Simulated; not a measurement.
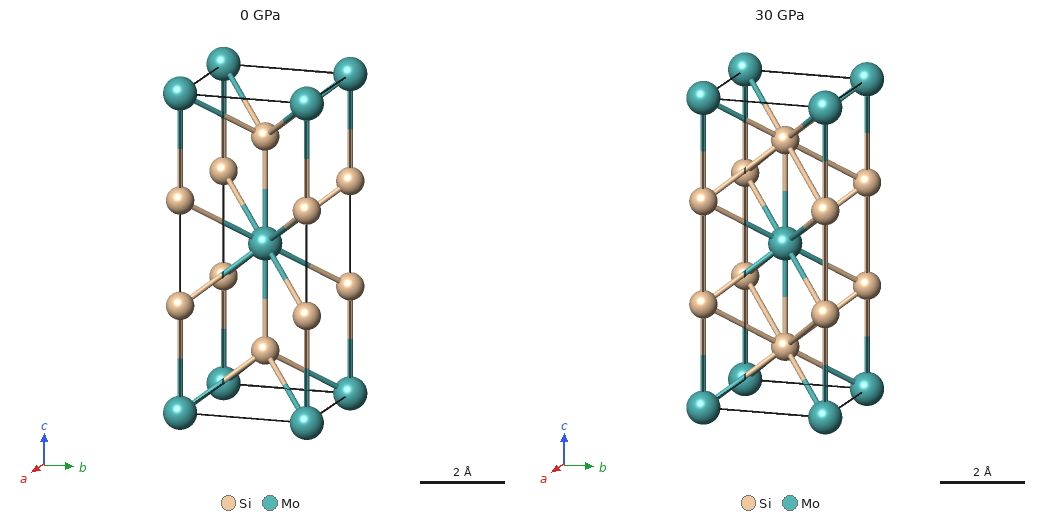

Si₂Mo, space group I4/mmm (No. 139), relaxed (cell and atoms) under a series of hydrostatic pressures; the conventional cell is drawn at the lowest and the highest, to one scale (sticks follow a distance rule). The start was a structure as deposited in the Crystallography Open Database.

Alike in all runs: unnamed code; functional PBEsol; potentials built-in PAW; cutoff 420 eV; k mesh 12 × 12 × 12 on the run's cell of 3 atoms; occupations fermi-dirac, width 0.05 eV; no spin polarisation; no spin-orbit coupling.

| pressure (GPa) | volume (Å³/atom) | a (Å) | c (Å) |
| --- | --- | --- | --- |
| 0.0 | 13.266 | 3.190 | 7.822 |
| 2.0 | 13.147 | 3.180 | 7.801 |
| 5.0 | ? | ? | ? |
| 10.0 | 12.725 | 3.143 | 7.728 |
| 20.0 | 12.280 | 3.103 | 7.651 |
| 30.0 | 11.903 | 3.069 | 7.584 |

What equation of state do the given rows imply, and what volume does it predict for the missing row?

Answer. The fit gives V0 = 13.27 Å³/atom, B0 = 219 GPa and B0′ = 4.3, which puts the volume at 5.0 GPa at 12.98 Å³/atom. The run gave volume 12.980 Å³/atom; a 3.165 Å; c 7.772 Å.

Which axis yields most up to 30 GPa?

Answer. The a axis: a −3.8 %, c −3.0 %, against −10.3 % in volume.

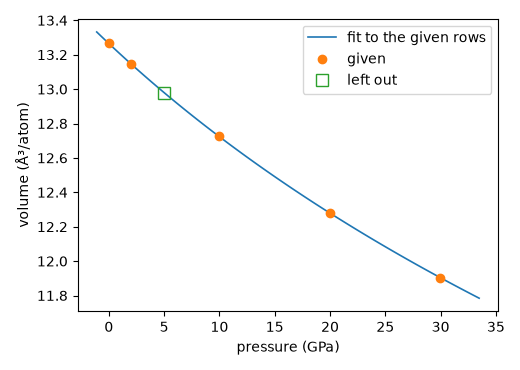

Volume against pressure, with the fit. The structure was kept in its own symmetry, so a change to another phase within this range wouldn't be seen.

Caveat: the plane-wave basis is chosen anew once the cell has moved, so the energies of steps on either side of that aren't comparable.

Cost: 6 timed runs behind this (PBEsol cell relaxation; inputs of 3 atoms) took 11 to 19 s of wall time each (median 12 s), on 2 threads of AMD EPYC 7R13 (Zen 3). Launch command: `dft run input.yaml --threads 2 --pin off --max-ram 5632MiB --backend cpu --events-out ev --progress --plain --runs-dir out`. The hosts were shared with other jobs. The program was a development build.
